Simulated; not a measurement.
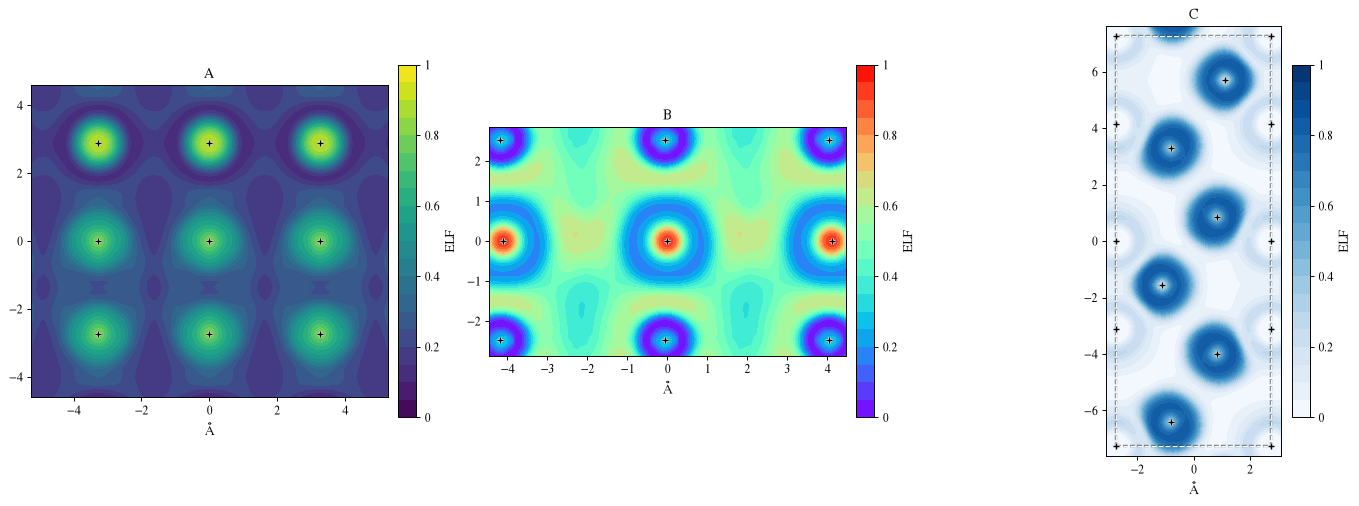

The electron localisation function of 3 systems, each on a plane through atoms (crosses mark nuclei in the plane).

Method: Kohn-Sham DFT of a periodic cell, PBEsol, built-in PAW.

System 1: Al2Cu, the (11̄0) plane of the conventional cell. Space group P1; a structure from a database of computed crystals, not necessarily the ambient phase; changed on purpose from its base cell (atoms moved at random by about 0.05 A); not relaxed (largest force 0.5 eV/Å); computed pressure about −2 GPa in this cell.

```
Cu Al
1.0
     0.00000    0.00000    2.89131
     4.10518    0.00000    0.00000
     0.00000    4.10518    0.00000
Cu Al
1 2
Cartesian
  4.0889 0.0253 0.0070
  0.0385 2.0405 1.3538
  2.0773 4.0647 1.4385
```

System 2: MnAu2, the (010) plane of the conventional cell. Space group I4/mmm; computed pressure about 10 GPa in this cell; spin-polarised.

```
Au Mn
1.0
     3.26790    0.00000    0.00000
     0.00000    3.26790    0.00000
     0.00000    0.00000    8.49474
Au Mn
4 2
Direct
  0.00000 0.00000 0.66076
  0.50000 0.50000 0.16076
  0.00000 0.00000 0.33924
  0.50000 0.50000 0.83924
  0.00000 0.00000 0.00000
  0.50000 0.50000 0.50000
```

System 3: In2O3, the (100) plane of the conventional cell. Space group R-3c.

```
CELL_PARAMETERS angstrom
5.51247 0.00000 0.00000
-2.75623 4.77394 0.00000
0.00000 0.00000 14.53669
ATOMIC_POSITIONS crystal
In 0.33333 0.66667 0.02412
In 0.00000 0.00000 0.35745
In 0.66667 0.33333 0.69078
In 0.00000 0.00000 0.14255
In 0.66667 0.33333 0.47588
In 0.33333 0.66667 0.80922
In 0.33333 0.66667 0.30922
In 0.00000 0.00000 0.64255
In 0.66667 0.33333 0.97588
In 0.66667 0.33333 0.19078
In 0.33333 0.66667 0.52412
In 0.00000 0.00000 0.85745
O 0.29588 0.29588 0.25000
O 0.96255 0.62922 0.58333
O 0.62922 0.96255 0.91667
O 0.00000 0.70412 0.25000
O 0.66667 0.03745 0.58333
O 0.33333 0.37078 0.91667
O 0.70412 0.00000 0.25000
O 0.37078 0.33333 0.58333
O 0.03745 0.66667 0.91667
O 0.37078 0.03745 0.08333
O 0.03745 0.37078 0.41667
O 0.70412 0.70412 0.75000
O 0.66667 0.62922 0.08333
O 0.33333 0.96255 0.41667
O 0.00000 0.29588 0.75000
O 0.96255 0.33333 0.08333
O 0.62922 0.66667 0.41667
O 0.29588 0.00000 0.75000
```

**Which map belongs to which system?**

Panel A is system 2, MnAu2: the plane holds Au and Mn. Au–Au (2.73 Å): the ELF is about 0.25 at the midpoint; no shared electron pair shows on this line. Panel B is system 1, Al2Cu: the plane holds Cu and Al. Al–Cu (2.49 Å): the ELF peaks at about 0.65 between the atoms. Panel C is system 3, In2O3: the plane holds In and O. In–O (2.13 Å): the ELF peaks at about 0.80 in the valence shell of O, 0.6 Å from its nucleus, and is about 0.15 at the midpoint: no localised pair shows between them.

Wall-clock times: PBEsol single point (3 atoms), 13 s on one thread; PBEsol cell relaxation (2 runs, 3 to 10 atoms), 24 s to 2.3 min each on 2 to 4 threads. They ran on various AMD EPYC, Arm Neoverse and Intel Xeon processors. Launch command of the longest: `dft run input.yaml --threads 2 --pin off --max-ram 5632MiB --backend cpu --events-out ev --progress --plain --runs-dir out`. Each time covers all that its run computed. The hosts were shared with other jobs. The program was a development build.
